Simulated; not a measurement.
**Geometry relaxation, with input and output: TaN**

- system: TaN (Cc, 4 atoms in the cell)
- method: DFT r2SCAN, scalar-relativistic, plane waves, PAW

The structure derives from an entry of the Crystallography Open Database. The run did not end well. It belongs to a series of runs on one base structure; here: shear of c along a, cell held, atoms relaxed: +3.0 %.

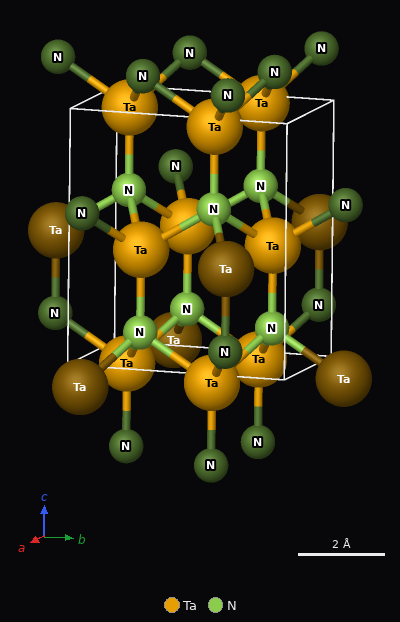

The input geometry (ball-and-stick view of the cell 2 times as large as that of the calculation, set on its symmetry axes, seen slightly off an axis; neighbours outside the cell are drawn fainter).

Input file:
```yaml
crystal:
  lattice:
    - [3.1344588824, 0.0, 0.0]
    - [-1.5672294412, 2.7145210193, 0.0]
    - [0.1826057086, 0.0, 6.0868569544]
  atoms:
    - { symbol: Ta, position: [0.3333333333, 0.6666666667, 0.0312820972] }
    - { symbol: Ta, position: [0.6666666667, 0.3333333333, 0.5312820972] }
    - { symbol: "N", position: [0.3333333333, 0.6666666667, 0.3537179028] }
    - { symbol: "N", position: [0.6666666667, 0.3333333333, 0.8537179028] }
basis:
  ecutwfc: 500
kpoints:
  mp_grid: { grid: [18, 18, 10] }
hamiltonian:
  xc: r2scan
scf:
  occupations: { method: gaussian, width: 0.1 }
output:
  forces: true
  stress: true
  eigenvalues: true
relax:
  adjacent_minimum: "off"
  f_tol: 0.008
  max_steps: 40
```

Run on 1 thread of Intel Xeon @ 2.50GHz (Skylake/Cascade Lake), 32 GiB of memory available, shared host.

Launch command:
```bash
dft run input.yaml --threads 1 --pin off --max-ram 2560MiB --backend cpu --events-out ev --progress --plain --runs-dir out
```

What the program printed:
```
Warning: output.stress: scf.convergence.dr2_threshold = 6.4e-8 eV (the default of a walk held to its f_tol) is looser than the 4e-10 eV advised for a printed stress (1e-10 eV for each atom of the cell: 4). What an SCF threshold leaves in a stress goes as its square root, and in the free energy as the threshold itself, and one threshold admits the most on a small cell: of the crystals measured, under no hybrid functional and no lock of the moments, on runs that ended without the residual-converged pass, on stresses that held no estimate of that error, the worst erred by over 100 MPa in a component at 1e-7 eV an atom and by under 5 at 1e-10. Every solve of this run answers to scf.convergence.dr2_threshold, and the tensor of one is reported: a single SCF on the reported geometry and on this run's grids (its basis.xc_grid and basis.ecutrho_ratio typed), with scf.convergence.dr2_threshold at 4e-10 eV or tighter, prints it and tightens no other solve. Else set scf.convergence.dr2_threshold to 4e-10 eV or tighter. The threshold is an SCF's pass mark: one that does not reach it within its budget of iterations ends unconverged, or closes short of it on a stop that the run arms, and scf.convergence.dr2_threshold's page says what that costs each kind of run
Engine: dft, x86_64-unknown-linux-gnu
Pseudopotentials: kind: paw
Pseudopotential: Ta, paw, valence charge 13, recommended cutoff 500 eV (meta_gga), Ta.paw
Pseudopotential: N, paw, valence charge 5, recommended cutoff 500 eV (meta_gga), N.paw
Functional definition: r2SCAN
  parameter k0 = 0.174
  parameter k1 = 0.065
  parameter a1 = 4.9479
  exchange = r2scan_x(k0 = k0, k1 = k1, a1 = a1)
  correlation = r2scan_c
Crystal: 4 atoms, lattice volume = 51.790 Å³
Basis set: ecut = 500 eV, 1317 PW (Γ), exchange–correlation on 96×96×180 points (64 copies of the dense FFT grid, shifted against one another)
Bands: 22, of which v1, the nominal top of the filled ones, is band 18 counted from 1 (17 counted from 0)
Symmetry: 2 space group operations
Space group: Cc (ITA 9), of the structure as read, at distance tolerance 3.7e-5 Å
k-points: 866 of 3240 (time reversal used)
Non-local potential: Ta, projectors of the file, l = 0: 3, l = 1: 2, l = 2: 2, l = 3: 1
Non-local potential: N, projectors of the file, l = 0: 2, l = 1: 2, l = 2: 1
PAW form: soft (Blöchl's): semilocal exchange-correlation on the pseudo side does not see the compensation charge
PAW frozen core: Ta, regenerated for the run's functional (the file was generated under x = pbe(κ = 0.804, μ = 0.2195149727645171), c = pbe(β = 0.06672455060314922))
PAW frozen core: N, regenerated for the run's functional (the file was generated under x = pbe(κ = 0.804, μ = 0.2195149727645171), c = pbe(β = 0.06672455060314922))
PAW one-centre angular grid: Ta, 590 points (default); XC on 160 Gauss nodes
PAW one-centre angular grid: N, 302 points (default); XC on 160 Gauss nodes
Initial density: superposition of atomic densities (neutral atoms: chi_scale 0, normalization atom), corrected by the library's trained network
Initial wavefunctions: pseudopotential atomic-orbital guess
Functional: x = r2scan, c = r2scan; τ floored in thin density (d = 2e-4 eV/Å³)
SCF iter   1: F=—  HF=-20661.768253 eV  |F-HF|=—  |Δ(HF+E_count)|=         —  Δρ=1.07e-2  dr2=2.54e-2  dr2_τ=2.44e-1  ethr=1.77e-3  ⟨swp⟩=5.4  Hψ=86509  notcnv=0
preconditioner: auto → Kerker (q_TF=auto, 2.568 Å⁻¹)  [metal: Δε(μ)=0.003 eV  Ē_g=9.101 eV  σ=0.100 eV  W_gap=0.02  n_scr=22 (ndim 8)  ℏωp=23.1 eV  f_vac=0.000  D(μ)=0.72/eV (n_scr^D=2)]
SCF iter   2: F=—  HF=-20661.869118 eV  |F-HF|=—  |Δ(HF+E_count)|=   1.01e-1  Δρ=7.32e-3  dr2=1.59e-2  dr2_τ=1.22e-3  ethr=7.06e-5  ⟨swp⟩=2.0  Hψ=38104  notcnv=0
SCF iter   3: F=—  HF=-20661.874080 eV  |F-HF|=—  |Δ(HF+E_count)|=   4.96e-3  Δρ=3.31e-3  dr2=3.49e-3  dr2_τ=3.56e-4  ethr=4.41e-5  ⟨swp⟩=2.7  Hψ=27810  notcnv=0
SCF iter   4: F=—  HF=-20661.875867 eV  |F-HF|=—  |Δ(HF+E_count)|=   1.79e-3  Δρ=9.67e-4  dr2=4.78e-4  dr2_τ=2.63e-5  ethr=9.70e-6  ⟨swp⟩=2.1  Hψ=26600  notcnv=0
SCF iter   5: F=—  HF=-20661.875885 eV  |F-HF|=—  |Δ(HF+E_count)|=   1.86e-5  Δρ=1.77e-4  dr2=2.03e-5  dr2_τ=4.44e-7  ethr=1.33e-6  ⟨swp⟩=2.0  Hψ=25854  notcnv=0
SCF iter   6: F=-20661.875902 eV  HF=-20661.875901 eV  |F-HF|=9.97e-7  |Δ(HF+E_count)|=   1.57e-5  Δρ=4.54e-5  dr2=1.31e-6  dr2_τ=4.20e-8  ethr=4.44e-9  ⟨swp⟩=5.0  Hψ=98647  notcnv=0
SCF 1 converged in 6 iterations: F = -20661.875902 eV  dr2 = 1.31e-6
  greatest PAW one-centre occupation: 0.998 electrons in one spin orbital (limit 2), on the Ta atom at site 1 (counted from 0), in its partial waves of l = 0
relax step   1: F+E_penalty+E_count = -20661.87590206 eV  Δ(F+E_penalty+E_count) = +0.000e0 eV  max|allowed force component| = 1.806e-1 eV/Å  Δτ_max = 0.0000 Å  (6 SCF iters, dr2 threshold 1.60e-6 eV, accepted)
Initial density: handed on by an earlier stage of this run
Initial wavefunctions: those handed on with the density
iter 1 solved again at ethr=5.05e-7 eV; its pass at ethr=3.10e-3 eV (dr2=1.82e-4 eV) is discarded
SCF iter   1: F=—  HF=-20661.876874 eV  |F-HF|=—  |Δ(HF+E_count)|=         —  Δρ=8.37e-4  dr2=1.91e-4  dr2_τ=4.72e-3  ethr=5.05e-7  ⟨swp⟩=2.0  Hψ=66089  notcnv=0
preconditioner: auto → Kerker (q_TF=auto, 2.568 Å⁻¹)  [metal: Δε(μ)=0.004 eV  Ē_g=9.097 eV  σ=0.100 eV  W_gap=0.02  n_scr=22 (ndim 8)  ℏωp=23.1 eV  f_vac=0.000  D(μ)=0.70/eV (n_scr^D=2)]
SCF iter   2: F=—  HF=-20661.878400 eV  |F-HF|=—  |Δ(HF+E_count)|=   1.53e-3  Δρ=5.19e-4  dr2=7.50e-5  dr2_τ=3.28e-6  ethr=5.05e-7  ⟨swp⟩=2.0  Hψ=33520  notcnv=0
SCF iter   3: F=—  HF=-20661.878406 eV  |F-HF|=—  |Δ(HF+E_count)|=   5.52e-6  Δρ=9.24e-5  dr2=2.88e-6  dr2_τ=1.18e-6  ethr=2.08e-7  ⟨swp⟩=2.0  Hψ=27284  notcnv=0
SCF iter   4: F=-20661.878409 eV  HF=-20661.878409 eV  |F-HF|=5.09e-7  |Δ(HF+E_count)|=   3.12e-6  Δρ=4.39e-5  dr2=6.01e-7  dr2_τ=2.81e-8  ethr=5.66e-9  ⟨swp⟩=6.7  Hψ=85084  notcnv=0
SCF 2 converged in 4 iterations: F = -20661.878409 eV  dr2 = 6.01e-7
relax step   2: F+E_penalty+E_count = -20661.87840913 eV  Δ(F+E_penalty+E_count) = -2.507e-3 eV  max|allowed force component| = 7.764e-2 eV/Å  Δτ_max = 0.0049 Å  (4 SCF iters, dr2 threshold 2.04e-6 eV, accepted)
SCF iter   1: F=—  HF=-20661.878134 eV  |F-HF|=—  |Δ(HF+E_count)|=         —  Δρ=6.29e-4  dr2=1.13e-4  dr2_τ=2.63e-3  ethr=2.96e-6  ⟨swp⟩=2.9  Hψ=53950  notcnv=0
preconditioner: auto → Kerker (q_TF=auto, 2.568 Å⁻¹)  [metal: Δε(μ)=0.005 eV  Ē_g=9.095 eV  σ=0.100 eV  W_gap=0.03  n_scr=22 (ndim 8)  ℏωp=23.1 eV  f_vac=0.000  D(μ)=0.69/eV (n_scr^D=2)]
SCF iter   2: F=—  HF=-20661.878980 eV  |F-HF|=—  |Δ(HF+E_count)|=   8.46e-4  Δρ=3.91e-4  dr2=4.45e-5  dr2_τ=1.91e-6  ethr=3.14e-7  ⟨swp⟩=2.0  Hψ=41092  notcnv=0
SCF iter   3: F=—  HF=-20661.878983 eV  |F-HF|=—  |Δ(HF+E_count)|=   3.62e-6  Δρ=7.47e-5  dr2=1.92e-6  dr2_τ=6.94e-7  ethr=1.24e-7  ⟨swp⟩=2.0  Hψ=27099  notcnv=0
SCF iter   4: F=—  HF=-20661.878985 eV  |F-HF|=—  |Δ(HF+E_count)|=   2.02e-6  Δρ=3.52e-5  dr2=3.85e-7  dr2_τ=1.73e-8  ethr=1.05e-9  ⟨swp⟩=6.8  Hψ=89706  notcnv=0
```

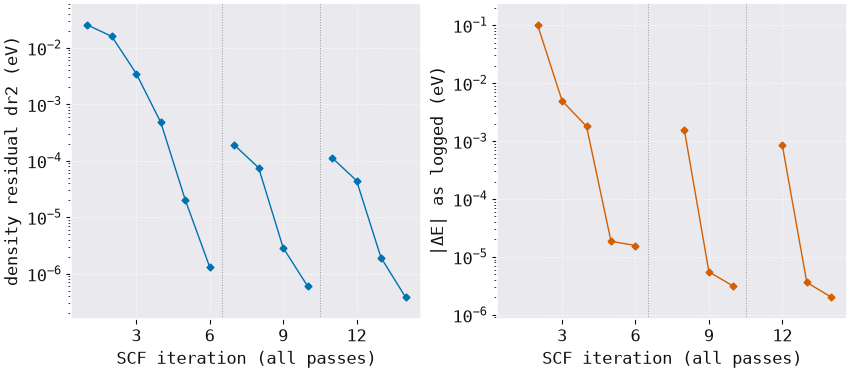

Convergence of the self-consistent field: density residual dr2 and size of the energy change against the SCF iteration. Dotted lines part the SCF passes that the log prints in full.

Trajectory as extended XYZ (Å, eV, eV/Å), 2 frames, from step=1 to step=2:
```
4
Lattice="3.1345 0.0000 0.0000 -1.5672 2.7145 0.0000 0.1826 0.0000 6.0869" Properties=species:S:1:pos:R:3:forces:R:3 step=1 energy=-20661.87590
Ta    0.0057    1.8097    0.1904   -0.1806   0.0094   0.0233
Ta    1.6642    0.9048    3.2338   -0.1806  -0.0094   0.0233
N     0.0646    1.8097    2.1530    0.1806   0.0026  -0.0235
N     1.7231    0.9048    5.1965    0.1806  -0.0026  -0.0235
4
Lattice="3.1345 0.0000 0.0000 -1.5672 2.7145 0.0000 0.1826 0.0000 6.0869" Properties=species:S:1:pos:R:3:forces:R:3 step=2 energy=-20661.87841
Ta    0.0009    1.8106    0.1907   -0.0777   0.0004   0.0117
Ta    1.6594    0.9039    3.2341   -0.0777  -0.0004   0.0117
N     0.0694    1.8086    2.1527    0.0776  -0.0007  -0.0118
N     1.7279    0.9060    5.1962    0.0776   0.0007  -0.0118
```

What the run reported:

| quantity | value |
| --- | --- |
| outcome | stopped at the time limit |
| space group (tolerance 0.01 Å) | Cc (9) |
| final cell | a = 3.134 Å, b = 3.134 Å, c = 6.090 Å, α = 90.86°, β = 88.28°, γ = 120.00° |
| wall time | 6.2 min |
| peak memory | 1.5 GiB |

Diagnosis:

The run was cut off by its time limit, so the output is incomplete. Warnings of the run: the SCF threshold is looser than advised for the printed stress.
